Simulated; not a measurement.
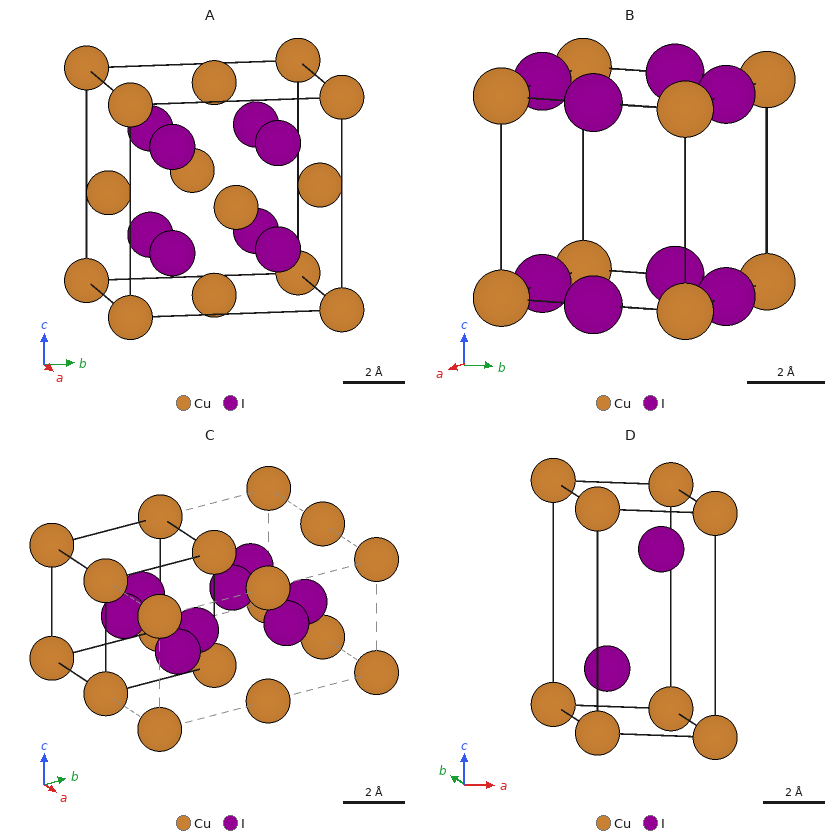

Four structures of CuI2, each relaxed to rest (conventional cells in solid outline, small ones repeated, each panel with its own scale). Method: DFT PBE, scalar-relativistic, plane waves, PAW, without spin polarisation.

**Name the structure in each panel.**

A: fluorite (CaF₂ type), Fm-3m; B: 3 atoms a cell on a primitive tetragonal lattice, P4/mmm; C: AlB₂ type, P6/mmm; D: cadmium iodide (CdI₂, 1T) type, P-3m1.

**Rank them by energy, lowest first.**

D, then B (+113 meV/atom), A (+395 meV/atom) and C (+957 meV/atom), energies at zero smearing.

**Collect the results in a table.**

| panel | structure | E − E(lowest) (meV/atom) | volume (Å³/atom) | gap (eV) |
| --- | --- | --- | --- | --- |
| D | P-3m1 | 0 | 34.3 | metal |
| B | P4/mmm | 113 | 48.8 | metal |
| A | Fm-3m | 395 | 30.7 | metal |
| C | P6/mmm | 957 | 33.8 | metal |

Some of these may be structure types tried for this composition rather than known phases, and the most stable form need not be among them. Gaps are taken on the k-mesh, the band path or extra points of each run.

Time and hardware: 4 timed runs behind this (PBE cell relaxation; inputs of 3 atoms) took 33 s to 5.6 min of wall time each, on one thread of Arm Neoverse V2 or Intel Xeon Platinum 8581C (Emerald Rapids), where recorded. Some hosts were shared, so the times are rough. The program was a development build.
